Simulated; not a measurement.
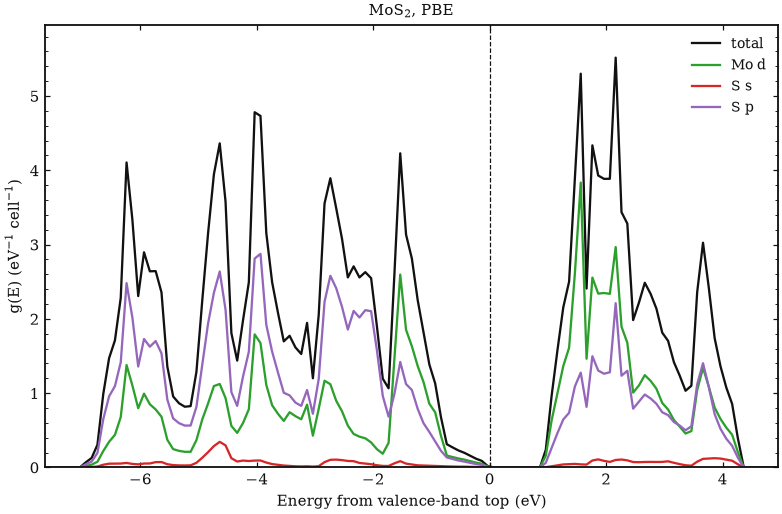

Describe the figure.

Density of states of MoS₂, space group R3m, 3 atoms in the primitive cell (a = 3.160 Å, c = 18.450 Å (hexagonal axes)). Computed with an electronic-structure code: PBE with D4 dispersion, NC or PseudoDojo by element, no spin polarisation, no spin-orbit coupling, 10×10×10 k mesh in the self-consistent step, 1088 eV cutoff, Gaussian smearing of 0.01 eV. Energies are counted from the top of the valence band. The partial curves are projected on Löwdin-orthogonalised atomic shells.

There is a gap; over the k points computed it is 0.96 eV. By projected weight, the top eV of the valence band is Mo d (60 %) and S p (36 %); the bottom eV of the conduction band is Mo d (66 %) and S p (31 %). Both edges come from the same d shell, so this is a d–d gap. Over the range shown, the centre of the Mo d weight lies 0.7 eV below the valence-band top, and about 48 % of the shell is filled.

The density of states comes from the program's own step for it, whose mesh and broadening can differ from those of the self-consistent step. Spin-orbit coupling is left out, which matters for Mo. LDA, GGA and most meta-GGA functionals understate gaps.

Cost: a run of the calculation behind this (3 atoms in its input) needed 89 s on 2 threads of Arm Neoverse V1. The host was shared, so the time is rough. The program was a development build.
